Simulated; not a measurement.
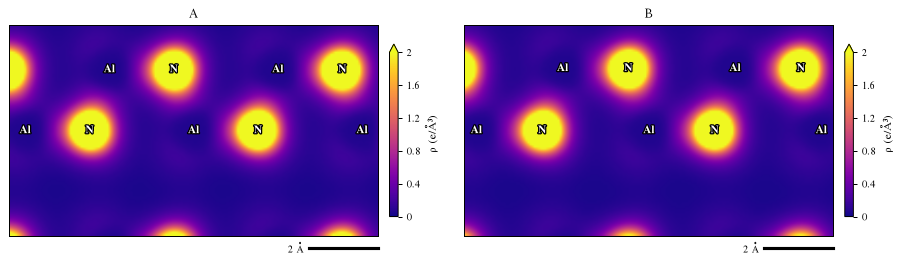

AlN. The valence charge density (pseudo) of two cells that differ in size, on the (110) plane of each (indices in the axes of the calculation cell), at one length scale and on one colour scale; one has 10.0 and the other 10.6 Å³ an atom.

These are results of DFT PBE, scalar-relativistic, plane waves, PAW, not measurements.

Core electrons are frozen (PAW), and the valence fields are smoothed inside the atomic spheres.

The larger cell:

```
Al N
1.0
     3.13025    0.00000    0.00000
    -1.56512    2.71087    0.00000
     0.00000    0.00000    5.01796
Al N
2 2
Direct
  0.33333 0.66667 0.99923
  0.66667 0.33333 0.49923
  0.33333 0.66667 0.38077
  0.66667 0.33333 0.88077
```

The smaller cell: a = 3.071 Å, b = 3.071 Å, c = 4.901 Å, α = 90.00°, β = 90.00°, γ = 120.00°.

Which panel shows the smaller cell, and what does the compression change?

Answer. Panel A is the smaller cell, by 6 % in volume. From the larger cell to the smaller, the shortest Al–N contact goes from 1.90 to 1.86 Å, and the density at its midpoint from 0.67 to 0.71 e/Å³; the pressure goes from 0.0 to 13 GPa; the Kohn–Sham gap goes from 4.0 eV to 4.5 eV.

Wall times with 4 atoms in the input: PBE fixed-volume relaxation, 13 s; PBE cell relaxation, 22 s. They ran on one thread of Arm Neoverse V2. Each time covers all that its run computed. The hosts were shared, so the times are rough. The program was a development build.
